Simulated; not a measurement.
System: wurtzite GaN, space group P6_3mc, 4 atoms in the cell. The cell is scaled at fixed shape and fractional positions. At 11.31 Å³/atom, a = 3.180 Å, c = 5.166 Å (hexagonal axes). Level of theory: PBEsol, built-in PAW, no spin polarisation, no spin-orbit coupling, 10×10×5 k mesh, 420 eV cutoff.

At 11.31 Å³/atom the lowest conduction levels at the points plotted lie 1.91 eV (Γ) and 4.94 eV (M) above the valence top at Γ.

How does each level move from 10.63 Å³/atom to 11.99 Å³/atom?

Γ falls by 0.80 eV and M falls by 0.33 eV. Straight lines against ln V have slopes of −6.6 eV at Γ and −2.7 eV at M. The lowest is the one at Γ, over the whole range, so among these points the gap stays direct.

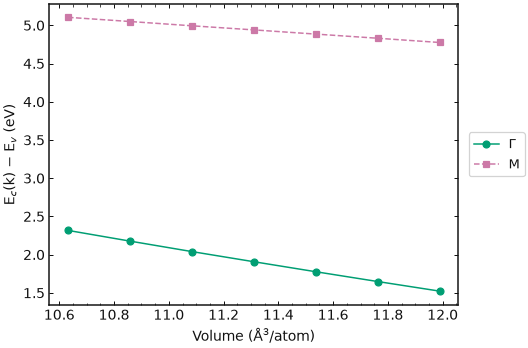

Lowest conduction level at each named k point, counted from the valence-band top at Γ.

| volume | Γ (eV) | M (eV) |
| --- | --- | --- |
| 10.63 Å³/atom | 2.32 | 5.11 |
| 10.86 Å³/atom | 2.18 | 5.05 |
| 11.08 Å³/atom | 2.04 | 4.99 |
| 11.31 Å³/atom | 1.91 | 4.94 |
| 11.54 Å³/atom | 1.78 | 4.89 |
| 11.76 Å³/atom | 1.65 | 4.83 |
| 11.99 Å³/atom | 1.52 | 4.78 |

The PAW data sets were made with another functional. LDA, GGA and most meta-GGA functionals understate gaps.

Wall time of the runs with 4 atoms in the input: PBEsol single point (6 runs), 4.4 to 6.3 s each; PBEsol band structure, 11 s. They ran on 2 threads of Intel Xeon at 2.5 GHz (Skylake/Cascade Lake). Each time covers all that its run computed. The hosts were shared with other jobs. The program was a development build.
